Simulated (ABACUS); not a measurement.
Electronic-structure run of Na

- system: Na (Im-3m, 1 atom in the cell)
- method: Kohn-Sham DFT of a periodic cell, BP86, PseudoDojo NC SR 0.4.1 PBE standard, no spin polarisation (ABACUS 3.10.1)

The structure derives from an entry of the Crystallography Open Database.

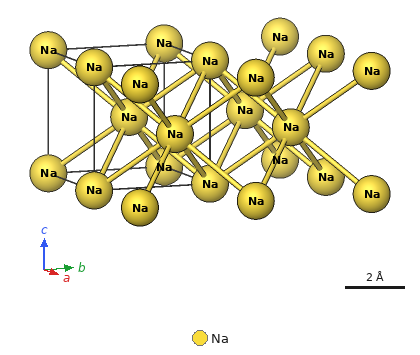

The structure as given in the input (ball-and-stick view of the cell 2 times as large as that of the calculation, set on its symmetry axes, repeated 2 × 2 × 1, seen slightly off an axis).

**Results in brief**

- outcome: converged
- space group (tolerance 0.01 Å): Im-3m (229)
- electrons treated: 9
- free energy: −1244.8933 eV
- Fermi energy of the self-consistent step: 1.403 eV
- gap on the k-point mesh: none (metallic)
- pressure: −0.33 GPa
- largest force (length of the vector): under 0.001 eV/Å
- hardware: 4 threads of Intel Xeon @ 2.50GHz (Skylake/Cascade Lake), 16 GiB of memory available, shared host
- wall time: 7 s (CPU time 28 s)
- peak memory: 0.24 GiB

**Input file**
```
INPUT_PARAMETERS
suffix              Na
calculation         scf
basis_type          pw
pseudo_dir          ./
symmetry            1
dft_functional      GGA_X_B88+GGA_C_P86
ecutwfc             89
pseudo_rcut         10
nspin               1
nbands              15
ks_solver           dav
smearing_method     fd
smearing_sigma      0.00367493
scf_thr             1e-08
scf_nmax            100
mixing_type         broyden
mixing_beta         0.7
cal_force           1
cal_stress          1
out_chg             1
out_pot             2
out_elf             1
```

**File STRU**
```
ATOMIC_SPECIES
Na 22.9898 Na.upf

LATTICE_CONSTANT
1.8897261246

LATTICE_VECTORS
-2.1410000000 2.1410000000 2.1410000000
2.1410000000 -2.1410000000 2.1410000000
2.1410000000 2.1410000000 -2.1410000000

ATOMIC_POSITIONS
Cartesian

Na
0.0
1
0.0000000000 0.0000000000 0.0000000000 1 1 1
```

**File KPT**
```
K_POINTS
0
Gamma
7 7 7 0 0 0
```

Launch command:
```bash
OMP_NUM_THREADS=1 mpirun -np 4 abacus > log
```

**Output**
```
ABACUS v3.10.1

               Atomic-orbital Based Ab-initio Computation at UStc

 ------------------------------------------------------------------------------------

 READING GENERAL INFORMATION
                           global_out_dir = OUT.Na/
                           global_in_card = INPUT
                               pseudo_dir = ./
                              orbital_dir =
                                    DSIZE = 4
                                    GSIZE = 1

 READING UNITCELL INFORMATION
                                    ntype = 1
                  lattice constant (Bohr) = 1.88973
              lattice constant (Angstrom) = 1

 READING ATOM TYPE 1
                               atom label = Na
                      L=0, number of zeta = 1
                      L=1, number of zeta = 1
                      L=2, number of zeta = 1
             number of atom for this type = 1

                        TOTAL ATOM NUMBER = 1
CARTESIAN COORDINATES ( UNIT =       1.889726124600 Bohr ).
    atom                   x                   y                   z     mag                  vx                  vy                  vz
tauc_Na1            0.0000000000        0.0000000000        0.0000000000  0.0000        0.0000000000        0.0000000000        0.0000000000

                          Volume (Bohr^3) = 264.915
                             Volume (A^3) = 39.2563

 Lattice vectors: (Cartesian coordinate: in unit of a_0)
               -2.141              +2.141              +2.141
               +2.141              -2.141              +2.141
               +2.141              +2.141              -2.141
 Reciprocal vectors: (Cartesian coordinate: in unit of 2 pi/a_0)
                   +0           +0.233536           +0.233536
            +0.233536                  +0           +0.233536
            +0.233536           +0.233536                  +0
 The esolver type has been set to : ksdft_pw

                PAO radial cut off (Bohr) = 10

 Read in pseudopotential file is Na.upf
                     pseudopotential type = NC
          exchange-correlation functional = PBE
                 nonlocal core correction = 0
                        valence electrons = 9
                                     lmax = 1
                           number of zeta = 3
                     number of projectors = 4
                           L of projector = 0
                           L of projector = 0
                           L of projector = 1
                           L of projector = 1
 XC functional updated to : GGA_X_B88+GGA_C_P86
          exchange-correlation functional = GGA_X_B88+GGA_C_P86
     initial pseudo atomic orbital number = 5

 SETUP THE ELECTRONS NUMBER
            electron number of element Na = 9
      total electron number of element Na = 9
            AUTOSET number of electrons:  = 9
                           occupied bands = 5
                                   NBANDS = 15
                                   NLOCAL = 9

%%%%%%%%%%%%%%%%%%%%%%%%%%%%%%%%%%%%%%%%%%%%%%%%%%%%%%%%%%%%%%%%%%%%%%%%%%%%%%%%%%%%%%%%%%%%%%%%%%%%%%%%%%
 Warning: the number of valence electrons in pseudopotential > 1 for Na: [Ne] 3s1
 Pseudopotentials with additional electrons can yield (more) accurate outcomes, but may be less efficient.
 If you're confident that your chosen pseudopotential is appropriate, you can safely ignore this warning.
%%%%%%%%%%%%%%%%%%%%%%%%%%%%%%%%%%%%%%%%%%%%%%%%%%%%%%%%%%%%%%%%%%%%%%%%%%%%%%%%%%%%%%%%%%%%%%%%%%%%%%%%%%

 SETUP THE PLANE WAVE BASIS
 energy cutoff for charge/potential (unit:Ry) = 356
            fft grid for charge/potential = [ 45, 45, 45 ]
                        fft grid division = [ 1, 1, 1 ]
        big fft grid for charge/potential = [ 45, 45, 45 ]
                                     nbxx = 24300
                                     nrxx = 24300

 SETUP PLANE WAVES FOR CHARGE/POTENTIAL
                    number of plane waves = 30093
                         number of sticks = 1315

 PARALLEL PW FOR CHARGE/POTENTIAL
     PROC   COLUMNS(POT)             PW
        1            329           7524
        2            329           7524
        3            329           7523
        4            328           7522
 --------------- sum -------------------
        4           1315          30093
                            number of |g| = 268
                                  max |g| = 32.178
                                  min |g| = 0.109078

----------- Double Check Mixing Parameters Begin ------------
mixing_type: broyden
mixing_beta: 0.7
mixing_gg0: 1
mixing_gg0_min: 0.1
mixing_ndim: 8
----------- Double Check Mixing Parameters End ------------

 LATTICE VECTORS: (CARTESIAN COORDINATE: IN UNIT OF A0)
               -2.141              +2.141              +2.141
               +2.141              -2.141              +2.141
               +2.141              +2.141              -2.141
                       right hand lattice = 1
                                   NORM_A = 3.70832
                                   NORM_B = 3.70832
                                   NORM_C = 3.70832
                           ALPHA (DEGREE) = 109.471
                           BETA  (DEGREE) = 109.471
                           GAMMA (DEGREE) = 109.471

 The lattice vectors have been changed (STRU_SIMPLE.cif)

(for optimal symmetric configuration:)
                             BRAVAIS TYPE = 2
                     BRAVAIS LATTICE NAME = 02. Cubic I (body-centered)
                                    ibrav = 2
                                    IBRAV = 2
                                  BRAVAIS = BODY CENTERED CUBIC
                       LATTICE CONSTANT A = 4.282
Original cell was already a primitive cell.
                        ROTATION MATRICES = 48
              PURE POINT GROUP OPERATIONS = 48
                   SPACE GROUP OPERATIONS = 48
                              POINT GROUP = O_h
               POINT GROUP IN SPACE GROUP = O_h

 SETUP K-POINTS
                                    nspin = 1
                   Input type of k points = Monkhorst-Pack(Gamma)
                                   nkstot = 343
                       right hand lattice = 1
(for reciprocal lattice: )
                             BRAVAIS TYPE = 3
                     BRAVAIS LATTICE NAME = 03. Cubic F (face-centered)
                                    ibrav = 3
                       right hand lattice = 1
(for k-lattice: )
                             BRAVAIS TYPE = 3
                     BRAVAIS LATTICE NAME = 03. Cubic F (face-centered)
                                    ibrav = 3
                       right hand lattice = 1
                        ROTATION MATRICES = 48
                               nkstot_ibz = 20
K-POINTS REDUCTION ACCORDING TO SYMMETRY
     IBZ    DIRECT_X    DIRECT_Y    DIRECT_Z  WEIGHT  ibz2bz
       1  0.00000000  0.00000000  0.00000000  0.0029       0
       2 -0.14285714  0.14285714  0.00000000  0.0350       1
       3 -0.28571429  0.28571429  0.00000000  0.0350       2
       4 -0.42857143  0.42857143  0.00000000  0.0350       3
       5 -0.14285714 -0.14285714  0.28571429  0.0700       8
       6 -0.14285714 -0.28571429  0.42857143  0.1399       9
       7  0.42857143  0.42857143  0.14285714  0.0700      10
       8  0.42857143  0.28571429  0.28571429  0.0700      16
       9 -0.14285714 -0.14285714  0.42857143  0.0233      57
      10  0.42857143  0.28571429  0.14285714  0.0700      58
      11 -0.14285714  0.14285714  0.14285714  0.0175      62
      12  0.28571429  0.28571429  0.28571429  0.0233      65
      13  0.28571429  0.14285714 -0.28571429  0.0700      68
      14 -0.42857143  0.42857143  0.14285714  0.0700      74
      15 -0.42857143  0.28571429  0.28571429  0.0700      75
      16  0.42857143  0.28571429  0.42857143  0.0700      81
      17  0.28571429  0.28571429 -0.28571429  0.0175     117
      18 -0.42857143  0.42857143  0.28571429  0.0700     123
      19  0.42857143  0.42857143  0.42857143  0.0233     130
      20 -0.42857143  0.42857143  0.42857143  0.0175     172

                               nkstot now = 20
[... K-POINTS DIRECT COORDINATES: 20 rows ...]

           k-point number in this process = 20
       minimum distributed K point number = 20
[... stars of the k points ...]

[... K-POINTS CARTESIAN COORDINATES: 20 rows ...]

[... K-POINTS DIRECT COORDINATES: 20 rows ...]

 SETUP PLANE WAVES FOR WAVE FUNCTIONS
     energy cutoff for wavefunc (unit:Ry) = 89
              fft grid for wave functions = [ 45, 45, 45 ]
                    number of plane waves = 5281
                         number of sticks = 411

 PARALLEL PW FOR WAVE FUNCTIONS
     PROC   COLUMNS(POT)             PW
        1            103           1321
        2            103           1321
        3            102           1319
        4            103           1320
 --------------- sum -------------------
        4            411           5281

 SETUP NONLOCAL PSEUDOPOTENTIALS IN PLANE WAVE BASIS
 Na non-local projectors:
 projector 1 L=0
 projector 2 L=0
 projector 3 L=1
 projector 4 L=1
      TOTAL NUMBER OF NONLOCAL PROJECTORS = 8

 Init Non-Local PseudoPotential table :
 Init Non-Local-Pseudopotential done.

                                     npwx = 961

 Make real space PAO into reciprocal space.
       max mesh points in Pseudopotential = 1001
     dq(describe PAO in reciprocal space) = 0.01
                                    max q = 1136

 number of pseudo atomic orbitals for Na is 3
WARNING: norm of atomic wavefunction # 3 of atomic type Na is 0.996862, renormalized

 -------------------------------------------
 SELF-CONSISTENT
 -------------------------------------------
                                 init_chg = atomic

 PW ALGORITHM --------------- ION=   1  ELEC=   1--------------------------------
 Notice: Threshold on eigenvalues was too large.
 hsover_error=0.09 > DRHO=0.000733758
 Origin diag ethr = 0.01
 New diag ethr = 8.15286e-06

 Density error is 0.000730602824059
                          Error Threshold = 8.15286278772e-06
----------------------------------------------------------
     Energy           Rydberg                 eV
----------------------------------------------------------
 E_KohnSham     -91.4978060258       -1244.8915164503
 E_Harris       -91.7440666748       -1248.2420644687
 E_Fermi        0.1068297890         1.4534938464
----------------------------------------------------------

 PW ALGORITHM --------------- ION=   1  ELEC=   2--------------------------------

 Density error is 0.000116273430807
                          Error Threshold = 8.11780915622e-06
----------------------------------------------------------
     Energy           Rydberg                 eV
----------------------------------------------------------
 E_KohnSham     -91.4979242185       -1244.8931245432
 E_Harris       -91.5406855132       -1245.4749218061
 E_Fermi        0.1044778263         1.4214937520
----------------------------------------------------------

 PW ALGORITHM --------------- ION=   1  ELEC=   3--------------------------------

 Density error is 1.11758428984e-05
                          Error Threshold = 1.29192700897e-06
----------------------------------------------------------
     Energy           Rydberg                 eV
----------------------------------------------------------
 E_KohnSham     -91.4979376145       -1244.8933068064
 E_Harris       -91.5154548013       -1245.1316403585
 E_Fermi        0.1034876019         1.4080210576
----------------------------------------------------------

 PW ALGORITHM --------------- ION=   1  ELEC=   4--------------------------------

 Density error is 9.48239331851e-08
                          Error Threshold = 1.24176032205e-07
----------------------------------------------------------
     Energy           Rydberg                 eV
----------------------------------------------------------
 E_KohnSham     -91.4979394690       -1244.8933320370
 E_Harris       -91.4982172687       -1244.8971116957
 E_Fermi        0.1030864822         1.4025635451
----------------------------------------------------------

 PW ALGORITHM --------------- ION=   1  ELEC=   5--------------------------------

 Density error is 3.49980543876e-09
                          Error Threshold = 1.05359925761e-09
----------------------------------------------------------
     Energy           Rydberg                 eV
----------------------------------------------------------
 E_KohnSham     -91.4979395371       -1244.8933329637
 E_KS(sigma->0) -91.4977589005       -1244.8908752764
 E_Harris       -91.4978559418       -1244.8921955920
 E_band         -18.0059457402       -244.9834599454
 E_one_elec     -82.4364059237       -1121.6048432037
 E_Hartree      41.1496919630        559.8702816415
 E_xc           -13.7816835605       -187.5094244563
 E_Ewald        -36.4291807426       -495.6444315707
 E_entropy(-TS) -0.0003612732        -0.0049153746
 E_descf        0.0000000000         0.0000000000
 E_exx          0.0000000000         0.0000000000
 E_Fermi        0.1030978168         1.4027177596
----------------------------------------------------------

 charge density convergence is achieved
 final etot is -1244.893333 eV
 EFERMI = 1.4027177596 eV
The vacuum level is 3.3488824163 eV

 STATE ENERGY(eV) AND OCCUPATIONS    NSPIN == 1
 1/20 kpoint (Cartesian) = 0.0000 0.0000 0.0000 (950 pws)
       1       -51.6898     0.00583090
       2       -23.6239     0.00583090
       3       -23.6239     0.00583090
       4       -23.6239     0.00583090
       5       -1.70581     0.00583090
       6        12.8505        0.00000
       7        12.8505        0.00000
       8        12.8505        0.00000
       9        13.8217        0.00000
      10        13.8217        0.00000
      11        14.3422        0.00000
      12        14.3422        0.00000
      13        14.3422        0.00000
      14        14.4793        0.00000
      15        14.4793        0.00000

 2/20 kpoint (Cartesian) = 0.033362 -0.033362 0.0000 (941 pws)
       1       -51.6895      0.0699708
       2       -23.6293      0.0699708
       3       -23.6257      0.0699708
       4       -23.6239      0.0699708
       5       -1.36161      0.0699708
       6        9.84945    3.00250e-75
       7        11.4733        0.00000
       8        11.8193        0.00000
       9        12.2605        0.00000
      10        12.9570        0.00000
      11        14.6248        0.00000
      12        14.6911        0.00000
      13        16.1045        0.00000
      14        16.3859        0.00000
      15        16.5727        0.00000

 3/20 kpoint (Cartesian) = 0.066724 -0.066724 0.0000 (939 pws)
       1       -51.6889      0.0699708
       2       -23.6414      0.0699708
       3       -23.6299      0.0699708
       4       -23.6238      0.0699708
       5      -0.341261      0.0699708
       6        6.47381    6.27984e-46
       7        10.1898    3.32289e-78
       8        10.7893    2.06140e-83
       9        11.0597    9.23029e-86
      10        12.0648        0.00000
      11        15.4884        0.00000
      12        15.5754        0.00000
      13        18.8868        0.00000
      14        19.4214        0.00000
      15        19.6678        0.00000

 4/20 kpoint (Cartesian) = 0.10009 -0.10009 0.0000 (928 pws)
       1       -51.6883      0.0699708
       2       -23.6510      0.0699708
       3       -23.6332      0.0699708
       4       -23.6238      0.0699708
       5        1.31727      0.0592437
       6        3.63284    2.98042e-21
       7        9.53509    1.61437e-72
       8        10.2636    7.59333e-79
       9        10.4608    1.47055e-80
      10        11.4782        0.00000
      11        16.7204        0.00000
      12        17.2580        0.00000
      13        19.1427        0.00000
      14        19.5153        0.00000
      15        22.0807        0.00000

 5/20 kpoint (Cartesian) = 0.033362 0.033362 -0.066724 (956 pws)
       1       -51.6890       0.139942
       2       -23.6376       0.139942
       3       -23.6279       0.139942
       4       -23.6252       0.139942
       5      -0.679390       0.139942
       6        8.06295    1.97656e-59
       7        8.63991    1.92520e-64
       8        10.7115    1.95193e-82
       9        12.5025        0.00000
      10        13.2631        0.00000
      11        15.1554        0.00000
      12        15.2501        0.00000
      13        17.1199        0.00000
      14        17.5457        0.00000
      15        19.8967        0.00000

 6/20 kpoint (Cartesian) = 0.033362 0.066724 -0.10009 (961 pws)
       1       -51.6885       0.279883
       2       -23.6467       0.279883
       3       -23.6328       0.279883
       4       -23.6256       0.279883
       5       0.661192       0.279883
       6        5.19823    3.01722e-34
       7        7.47647    4.90904e-54
       8        9.82867    1.81982e-74
       9        11.9324        0.00000
      10        13.8621        0.00000
      11        14.7150        0.00000
      12        17.6970        0.00000
      13        18.9296        0.00000
      14        19.3163        0.00000
      15        20.6189        0.00000

[... levels at 14 further k points ...]

------------------------------------------------------------------------------------------
 TOTAL-FORCE (eV/Angstrom)
------------------------------------------------------------------------------------------
                       Na1         0.0000000000         0.0000000000         0.0000000000
------------------------------------------------------------------------------------------

----------------------------------------------------------------
 TOTAL-STRESS (KBAR)
----------------------------------------------------------------
        -3.3418826727        -0.0000000000        -0.0000000000
        -0.0000000000        -3.3418826727         0.0000000000
         0.0000000000         0.0000000000        -3.3418826727
----------------------------------------------------------------
 TOTAL-PRESSURE: -3.341883 KBAR

 --------------------------------------------
 !FINAL_ETOT_IS -1244.8933329637081897 eV
 --------------------------------------------
```
